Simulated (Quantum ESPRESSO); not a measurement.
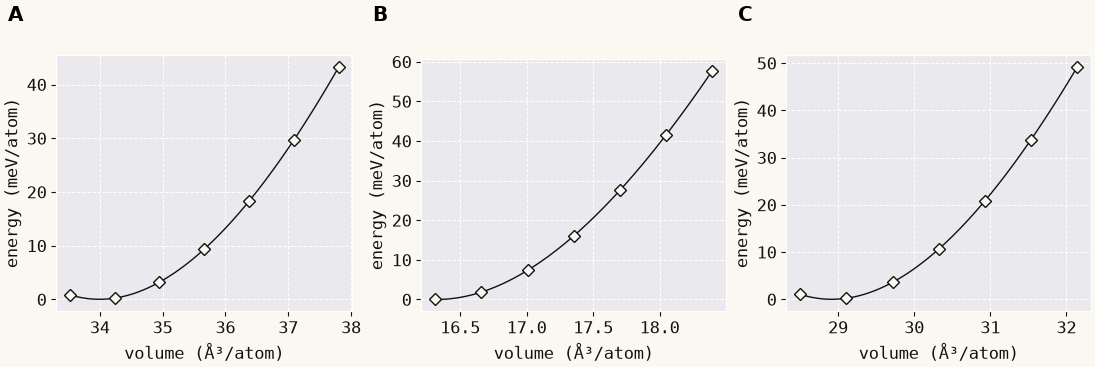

Each panel shows the energy against volume for one of these solids: CdI₂, P-3m1 (No. 164); Pb, Fm-3m (No. 225); PbF₂, Fm-3m (No. 225).

Method: plane-wave DFT, no spin polarisation; energies at scaled volumes of the given cell, shape and fractions fixed, counted from the fit's minimum, third-order Birch-Murnaghan fit (Quantum ESPRESSO 7.5). Level: LDA.

### Which panel belongs to which solid?

A is CdI₂ (energy from 0.22 meV/atom to 43.27 meV/atom, V0 33.99 Å³/atom, B0 40.1 GPa); B is PbF₂ (energy from 0.01 meV/atom to 57.67 meV/atom, V0 16.32 Å³/atom, B0 89.1 GPa); C is Pb (energy from 0.18 meV/atom to 49.18 meV/atom, V0 28.92 Å³/atom, B0 55.3 GPa).

For CdI₂, limits of the calculation: shape and atomic fractions are frozen while scaling, which makes layered, chain and framework solids too stiff.

For Pb, limits of the calculation: spin-orbit coupling left out, heavy elements.

For PbF₂, limits of the calculation: the fit and the printed pressures don't fully agree, or the minimum lies near the end of the range; spin-orbit coupling left out, heavy elements.

Wall times: LDA single point (6 runs, 3 atoms), 10 to 12 s each; LDA equation of state (3 runs), 33 s to 2.1 min each. They ran on 2 MPI ranks of Arm Neoverse V2 or Intel Xeon 6975P-C (Granite Rapids). Each time covers all that its run computed. The hosts were shared with other jobs, which can slow a run.
